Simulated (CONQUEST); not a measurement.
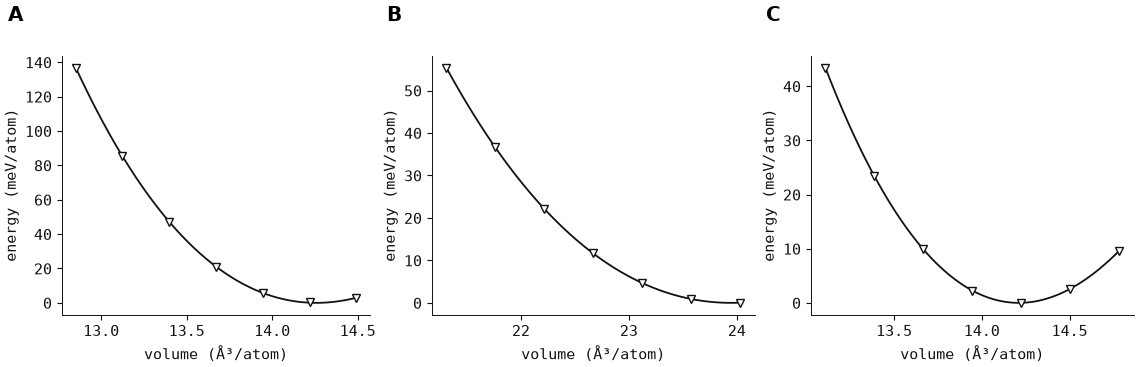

Each panel shows the energy against volume for one of these solids: MgS, P6_3mc (No. 186); Rh, Fm-3m (No. 225); YC₂, I4/mmm (No. 139).

Computed with CONQUEST 1.3: DFT in numerical atomic orbitals with pseudopotentials, no spin polarisation; energies at scaled volumes of the given cell, shape and fractions fixed, counted from the fit's minimum, third-order Birch-Murnaghan fit. Level: PBE.

### Which panel belongs to which solid?

A is Rh (energy from 0 meV/atom to 137 meV/atom, V0 14.26 Å³/atom, B0 258 GPa); B is MgS (energy from 0.05 meV/atom to 55.39 meV/atom, V0 23.95 Å³/atom, B0 49.7 GPa); C is YC₂ (energy from 0.05 meV/atom to 43.45 meV/atom, V0 14.21 Å³/atom, B0 143 GPa).

For MgS, limits of the calculation: the fit and the printed pressures may not fully agree, or the minimum may lie near the end of the range; the atomic fractions, and in a volume scan the shape, are frozen while scaling, which makes layered, chain and framework solids too stiff.

For YC₂, limits of the calculation: the atomic fractions, and in a volume scan the shape, are frozen while scaling, which makes layered, chain and framework solids too stiff.

Run times: 3 timed runs behind this (PBE equation of state) took 5.2 to 12 min of wall time each, on one thread of AMD EPYC 9R45 (Zen 5) or Intel Xeon Platinum 8488C (Sapphire Rapids). The hosts were shared with other jobs.
